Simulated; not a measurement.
```
CELL_PARAMETERS angstrom
6.60773 0.00000 0.00000
0.00000 2.68917 0.00000
0.00000 0.00000 7.52741
ATOMIC_POSITIONS crystal
Si 0.24512 0.75000 0.62695
Si 0.75488 0.25000 0.37305
Si 0.25488 0.25000 0.12695
Si 0.74512 0.75000 0.87305
Ni 0.94616 0.75000 0.14581
Ni 0.05384 0.25000 0.85419
Ni 0.55384 0.25000 0.64581
Ni 0.44616 0.75000 0.35419
Ni 0.88569 0.75000 0.59875
Ni 0.11431 0.25000 0.40125
Ni 0.61431 0.25000 0.09875
Ni 0.38569 0.75000 0.90125
```

Space group Pnma; computed without spin polarisation.

Method: DFT PBE, scalar-relativistic, plane waves, PAW.

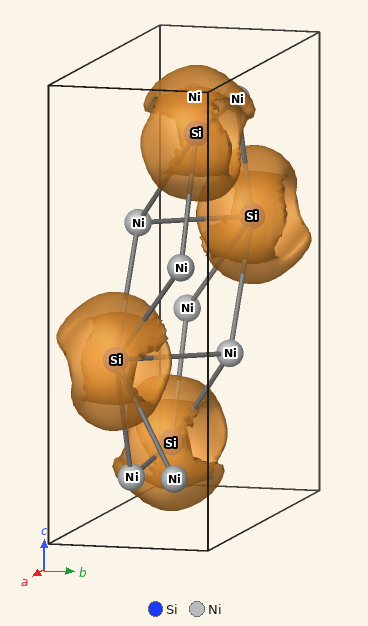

SiNi2. Isosurface of the electron localisation function at 0.6 (orange), seen slightly off an axis. Only the valence region is drawn (cores and ρ < 0.01 e/Å³ removed). Sticks mark near contacts.

In a PAW calculation such maps are meaningful between the atoms, not at the nuclei.

Question: Identify the bonds, lone pairs and shells in this picture.

Answer: At this value the surface marks out four regions wrapped around Si (the valence shell of each), counted in one cell of 12 atoms. Any copies at cell faces, edges or corners count once.

Values along some short contacts:
Si–Ni (2.26 Å): the ELF peaks at about 0.70 between the atoms. Si–Ni (2.33 Å): the ELF peaks at about 0.65 in the valence shell of Si, 0.9 Å from its nucleus, and is about 0.45 at the midpoint.

Cost: the PBE cell relaxation behind this (12 atoms in its input) took 2 min of wall time on 4 threads of Intel Xeon Platinum 8488C (Sapphire Rapids), with a peak memory of 1.8 GiB. The command was `dft run input.yaml --threads 4 --pin off --max-ram 12288MiB --backend cpu --events-out ev --progress --plain --runs-dir out`. The host was shared with other jobs. The program was a development build.
